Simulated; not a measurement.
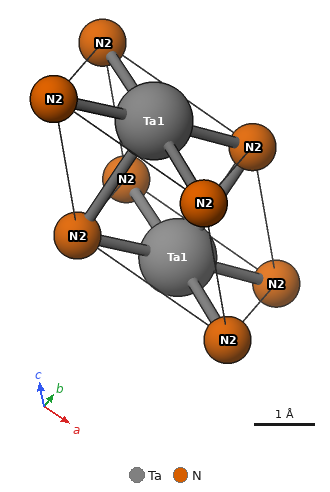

Figure 1. The structure as given in the input (ball-and-stick view of the cell of the calculation, set on other vectors, seen slightly off an axis; atoms are numbered from 1 in the order of the input). An atom can appear more than once, as a periodic image.

# What a change does: single-point calculation on TaN

System: TaN (P1, 2 atoms in the cell).
Method of the first run: DFT PBE, scalar-relativistic, plane waves, PAW, no spin polarisation.

The structure derives from an entry of the Crystallography Open Database. Text and figures count atoms from 1; the logs count them from 0 in places.

Input file, the first run:
```yaml
crystal:
  lattice:
    - [0.0340412191, 2.2336217437, 2.4528975815]
    - [2.1814608717, 0.0492475484, 2.4376912522]
    - [2.242832204, 2.2797867466, -0.0121237839]
  atoms:
    - { symbol: Ta, position: [0.5076195497, 0.5084717105, 0.5061057965] }
    - { symbol: "N", position: [-0.0076195497, -0.0084717105, -0.0061057965] }
basis:
  ecutwfc: 420
kpoints:
  mp_grid: { grid: [14, 14, 14] }
hamiltonian:
  xc: pbe
scf:
  occupations: { method: gaussian, width: 0.15 }
output:
  forces: true
  stress: true
  eigenvalues: true
```

Command:
```bash
dft run input.yaml --threads 2 --pin off --max-ram 5120MiB --backend cpu --events-out ev --progress --plain --runs-dir out
```

Hardware: 2 threads of Arm Neoverse V1, 24 GiB of memory available, shared host.

Output, shortened to warnings, some set-up lines, iterations and results (the first run):
```
Basis set: ecut = 420 eV, 475 PW (Γ), exchange–correlation on 48×48×48 points (8 copies of the dense FFT grid, shifted against one another)
Symmetry: 1 space group operations
k-points: 1376 of 2744 (time reversal used)
Initial density: superposition of atomic densities (neutral atoms: chi_scale 0, normalization atom), corrected by the library's trained network
[...]
SCF iter   1: F=—  HF=-10317.558105 eV  |F-HF|=—  |Δ(HF+E_count)|=         —  Δρ=4.32e-3  dr2=2.03e-3  ethr=1.77e-3  ⟨swp⟩=5.3  Hψ=87572  notcnv=0
SCF iter   2: F=—  HF=-10317.558010 eV  |F-HF|=—  |Δ(HF+E_count)|=   9.55e-5  Δρ=2.47e-3  dr2=6.98e-4  ethr=1.13e-5  ⟨swp⟩=2.2  Hψ=35881  notcnv=0
SCF iter   3: F=—  HF=-10317.558050 eV  |F-HF|=—  |Δ(HF+E_count)|=   4.01e-5  Δρ=4.04e-4  dr2=3.00e-5  ethr=3.88e-6  ⟨swp⟩=2.2  Hψ=25209  notcnv=0
SCF iter   4: F=—  HF=-10317.558046 eV  |F-HF|=—  |Δ(HF+E_count)|=   4.29e-6  Δρ=1.76e-4  dr2=3.79e-6  ethr=1.67e-7  ⟨swp⟩=2.2  Hψ=24239  notcnv=0
SCF iter   5: F=—  HF=-10317.558046 eV  |F-HF|=—  |Δ(HF+E_count)|=  5.75e-10  Δρ=5.65e-5  dr2=5.92e-7  ethr=2.11e-8  ⟨swp⟩=2.5  Hψ=29612  notcnv=0
SCF iter   6: F=-10317.558045 eV  HF=-10317.558045 eV  |F-HF|=1.01e-8  |Δ(HF+E_count)|=   9.08e-8  Δρ=1.71e-5  dr2=3.00e-8  ethr=5.56e-10  ⟨swp⟩=5.7  Hψ=73597  notcnv=0
SCF 1 converged in 6 iterations: F = -10317.558045 eV  dr2 = 3.00e-8
SCF converged after 6 iterations
Free energy (F): -10317.558045 eV
Harris-Foulkes:  -10317.558045 eV  (|F-HF|=1.01e-8)
Internal energy: -10317.546346 eV  (E = F + TS)
E sigma→0 (E₀):  -10317.552196 eV
Entropy (-TS):   -0.011700 eV (-5.850 meV/atom)
Fermi energy:    18.868023 eV
--- Per-component energies (eV) ---
  E_band       = -88.479191
  E_kinetic    = 494.152482
  E_local      = -677.060210  (includes V_loc(G=0)·N_el)
  E_nonlocal   = 58.994129
  E_hartree    = 223.331788
  E_xc         = -277.983414
  E_vxc        = -279.770260  (∫ρ·V_xc dr)
  E_paw        = -8523.303493  (= ΣΔE_a)
  E_vpaw       = -131.457318  (= ΣTr[D̂ρ^β])
  E_aug_tail   = 0.000252  (compensation charges beyond the density's cutoff)
  E_ewald      = -1615.677880
  E_smearing   = -0.011700  (= −TS)
  E_closure    = -0.000000  (closes the sum)
  Σ components = -10317.558045   (vs F -10317.558045, Δ=0.00e0)
--- Forces (eV/Å), atoms counted from 1 ---
  atom   1  Ta    -0.50877007    -0.37122417     0.06025693
  atom   2  N      0.50879900     0.37124890    -0.06024348
  max |Σ_I F_I| component: 2.89e-5 eV/Å
--- Stress (GPa, compression-positive) ---
      -11.499639      -4.011188       0.091626
       -4.011188     -18.963994      -0.342687
        0.091624      -0.342689     -30.006125
  P = ⅓ Tr σ = -20.1566 GPa (-201.566 kbar)
```

For the second run the input was changed thus:
```diff
+  ecutrho_ratio: 8
+  hubbard: { sites: [{ species: Ta, l: d, u_eff: 5.0 }], double_counting: amf }
```

What does this change do to the results?

The total energies belong to different models, so their difference says nothing on which is more stable or more accurate. The pressure goes from −20.16 to −19.67 GPa. The largest force goes from 0.633 to 0.752 eV/Å. The SCF takes 9 iterations against 6. On the same kind of shared host the second run took about 1.8 times as long. The two runs start from different initial densities, which also moves the count.

Output, shortened to warnings, some set-up lines, iterations and results (the second run):
```
Basis set: ecut = 420 eV, 475 PW (Γ), exchange–correlation on 64×64×64 points (8 copies of the dense FFT grid, shifted against one another)
Symmetry: 1 space group operations
k-points: 1376 of 2744 (time reversal used)
Initial density: superposition of atomic densities (chi_scale 0.1, normalization cell, long waves kept (reshape's long-wave potential 0.00 eV rms))
[...]
SCF iter   1: F=—  HF=-10317.662937 eV  |F-HF|=—  |Δ(HF+E_count)|=         —  Δρ=4.89e-2  dr2=5.89e-1  ethr=3.10e-3  ⟨swp⟩=5.2  Hψ=85415  notcnv=0
SCF iter   2: F=—  HF=-10317.618974 eV  |F-HF|=—  |Δ(HF+E_count)|=   4.40e-2  Δρ=2.80e-2  dr2=9.23e-2  ethr=3.10e-3  ⟨swp⟩=2.0  Hψ=33795  notcnv=0  defer=49
SCF iter   3: F=—  HF=-10317.642030 eV  |F-HF|=—  |Δ(HF+E_count)|=   2.31e-2  Δρ=9.54e-3  dr2=2.15e-2  ethr=5.13e-4  ⟨swp⟩=1.4  Hψ=19619  notcnv=0  defer=49
SCF iter   4: F=—  HF=-10317.642856 eV  |F-HF|=—  |Δ(HF+E_count)|=   8.26e-4  Δρ=2.27e-3  dr2=6.56e-4  ethr=1.20e-4  ⟨swp⟩=2.4  Hψ=24594  notcnv=0  defer=49
SCF iter   5: F=—  HF=-10317.643548 eV  |F-HF|=—  |Δ(HF+E_count)|=   6.92e-4  Δρ=5.64e-4  dr2=3.16e-5  ethr=3.65e-6  ⟨swp⟩=2.2  Hψ=33730  notcnv=0  defer=49
SCF iter   6: F=—  HF=-10317.643624 eV  |F-HF|=—  |Δ(HF+E_count)|=   7.67e-5  Δρ=2.23e-4  dr2=1.10e-5  ethr=1.76e-7  ⟨swp⟩=2.7  Hψ=28892  notcnv=0  defer=49
SCF iter   7: F=—  HF=-10317.643627 eV  |F-HF|=—  |Δ(HF+E_count)|=   2.86e-6  Δρ=9.03e-5  dr2=1.33e-6  ethr=6.12e-8  ⟨swp⟩=2.2  Hψ=25582  notcnv=0  defer=49
SCF iter   8: F=—  HF=-10317.643630 eV  |F-HF|=—  |Δ(HF+E_count)|=   2.49e-6  Δρ=5.30e-5  dr2=3.63e-7  ethr=7.40e-9  ⟨swp⟩=2.7  Hψ=28982  notcnv=0  defer=49
SCF iter   9: F=-10317.643632 eV  HF=-10317.643632 eV  |F-HF|=4.36e-8  |Δ(HF+E_count)|=   2.28e-6  Δρ=2.20e-5  dr2=7.04e-8  ethr=5.56e-10  ⟨swp⟩=6.2  Hψ=87957  notcnv=0
SCF 1 converged in 9 iterations: F = -10317.643632 eV  dr2 = 7.04e-8
SCF converged after 9 iterations
Free energy (F): -10317.643632 eV
Harris-Foulkes:  -10317.643632 eV  (|F-HF|=4.36e-8)
Internal energy: -10317.633203 eV  (E = F + TS)
E sigma→0 (E₀):  -10317.638417 eV
Entropy (-TS):   -0.010429 eV (-5.215 meV/atom)
Fermi energy:    18.707580 eV
--- Per-component energies (eV) ---
  E_band       = -88.757588
  E_kinetic    = 494.266506
  E_local      = -677.052791  (includes V_loc(G=0)·N_el)
  E_nonlocal   = 59.001153
  E_hartree    = 223.263789
  E_xc         = -277.997445
  E_vxc        = -279.784528  (∫ρ·V_xc dr)
  E_hubbard    = -0.117553  (on-site DFT+U / exact-exchange correction)
  E_vhub       = -0.235133  (the Hubbard potential's part of the band-sum identity)
  E_paw        = -8523.318978  (= ΣΔE_a)
  E_vpaw       = -131.479471  (= ΣTr[D̂ρ^β])
  E_aug_tail   = -0.000004  (compensation charges beyond the density's cutoff)
  E_ewald      = -1615.677880
  E_smearing   = -0.010429  (= −TS)
  E_closure    = -0.000000  (closes the sum)
  Σ components = -10317.643632   (vs F -10317.643632, Δ=0.00e0)
DFT+U double counting: amf (around mean field; hamiltonian.hubbard.double_counting)
--- Forces (eV/Å), atoms counted from 1 ---
  atom   1  Ta    -0.58882356    -0.46623001    -0.03705641
  atom   2  N      0.58884873     0.46625588     0.03708821
  max |Σ_I F_I| component: 3.18e-5 eV/Å
--- Stress (GPa, compression-positive) ---
       -9.909186      -4.359769      -0.299325
       -4.359770     -16.884644      -0.480435
       -0.299324      -0.480436     -32.220409
  P = ⅓ Tr σ = -19.6714 GPa (-196.714 kbar)
Occupation matrices written to [file]
```

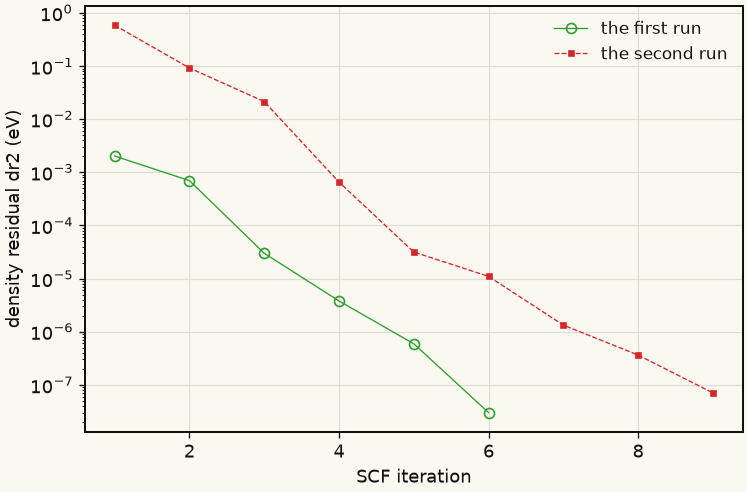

Figure 2. Convergence of the two runs: density residual dr2 against the SCF iteration. The first run takes 6 iterations in all, and the second run takes 9.

The two runs side by side:

| quantity | the first run | the second run |
| --- | --- | --- |
| outcome | converged | converged |
| free energy per atom (eV) | −5158.7790 | −5158.8218 |
| energy per atom, smearing taken to zero (eV) | −5158.7761 | −5158.8192 |
| gap on the mesh (eV) | 0.00 | 0.00 |
| pressure (GPa) | −20.16 | −19.67 |
| largest force (eV/Å) | 0.633 | 0.752 |
| SCF iterations | 6 | 9 |
| irreducible k-points | 1376 | 1376 |
| plane waves at Γ | 475 | 475 |
| wall time (shared host) | 20 s | 36 s |

For both runs: Spin–orbit coupling is left out, which matters for Ta. For the second run: These settings are looser than, or depart from, a standard set-up, so the numbers are not reference values for this system.
